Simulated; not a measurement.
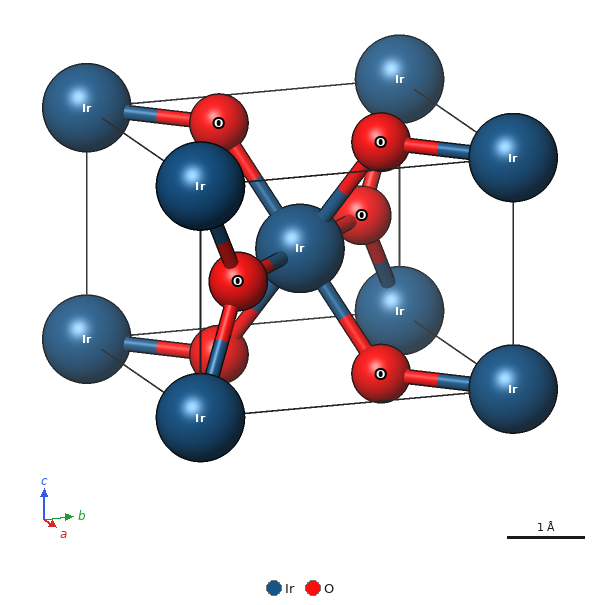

**Figure 1.** The input geometry (ball-and-stick view of the cell of the calculation, seen slightly off an axis). Near neighbours in the crystal (not all of them lie inside the picture): Ir has 6 O at 1.91 to 1.95 Å; O has 3 Ir at 1.91 to 1.95 Å.

Single-point calculation, with input and output: IrO₂

- system: IrO₂ (P4₂/mnm, 6 atoms in the cell)
- method: DFT PBE, scalar-relativistic, plane waves, PAW

The structure derives from an entry of the Crystallography Open Database.

### Input
```yaml
crystal:
  lattice:
    - [4.3547501092, 0.0, 0.0]
    - [0.0, 4.3547501092, 0.0]
    - [0.0, 0.0, 3.1296064862]
  atoms:
    - { symbol: Ir, position: [0.0, 0.0, 0.0] }
    - { symbol: Ir, position: [0.5, 0.5, 0.5] }
    - { symbol: O, position: [0.3097714773, 0.3097714773, 0.0] }
    - { symbol: O, position: [0.1902285227, 0.8097714773, 0.5] }
    - { symbol: O, position: [0.6902285227, 0.6902285227, 0.0] }
    - { symbol: O, position: [0.8097714773, 0.1902285227, 0.5] }
basis:
  ecutwfc: 420
kpoints:
  mp_grid: { grid: [8, 8, 12] }
hamiltonian:
  XC: pbe
scf:
  occupations: { method: gaussian, width: 0.1 }
  max_iter: 100
output:
  forces: true
  eigenvalues: true
  stress: true
```

Launched with:
```bash
dft run input.yaml --threads 2 --pin off --max-ram 5120MiB --backend cpu --events-out ev --progress --plain --runs-dir out
```

### Log
```
Error: YAML parse error: error: line 18 column 3: unknown field `XC`, expected one of xc, dispersion, noncollinear_xc, pseudopotentials, hubbard, deformation_potential_offset, integrals
  --> <input>:18:3
   |
16 |   mp_grid: { grid: [8, 8, 12] }
17 | hamiltonian:
18 |   XC: pbe
   |   ^ unknown field `XC`, expected one of xc, dispersion, noncollinear_xc, pseudopotentials, hubbard, deformation_potential_offset, integrals
19 | scf:
20 |   occupations: { method: gaussian, width: 0.1 }
   |
```

### Outcome

```csv
quantity,value
outcome,refused by the program
space group (tolerance 0.01 Å),P4₂/mnm (136)
hardware,"2 threads of Intel Xeon @ 2.50GHz (Skylake/Cascade Lake), 32 GiB of memory available, shared host"
```

### What went wrong

This input holds a deliberate fault: a misspelt key (`hamiltonian.xc`). The program refused the input: “YAML parse error: error: line 18 column 3: unknown field `XC`, expected one of xc, dispersion, noncollinear_xc, pseudopotentials, hubbard, deformation_potential_offset, integrals --> <input>:18:3 | 16 | mp_grid: { grid: [8, 8, 12] } 17 | hamiltonian: 18 | XC: pbe | ^ unknown field `XC`, expected one of xc, dispersion, …”

Run time: the run behind this (6 atoms in its input) lasted 0.03 s of wall time on 2 threads of Intel Xeon Platinum 8259CL (Skylake/Cascade Lake). The machine was shared with other jobs. The program was a development build.
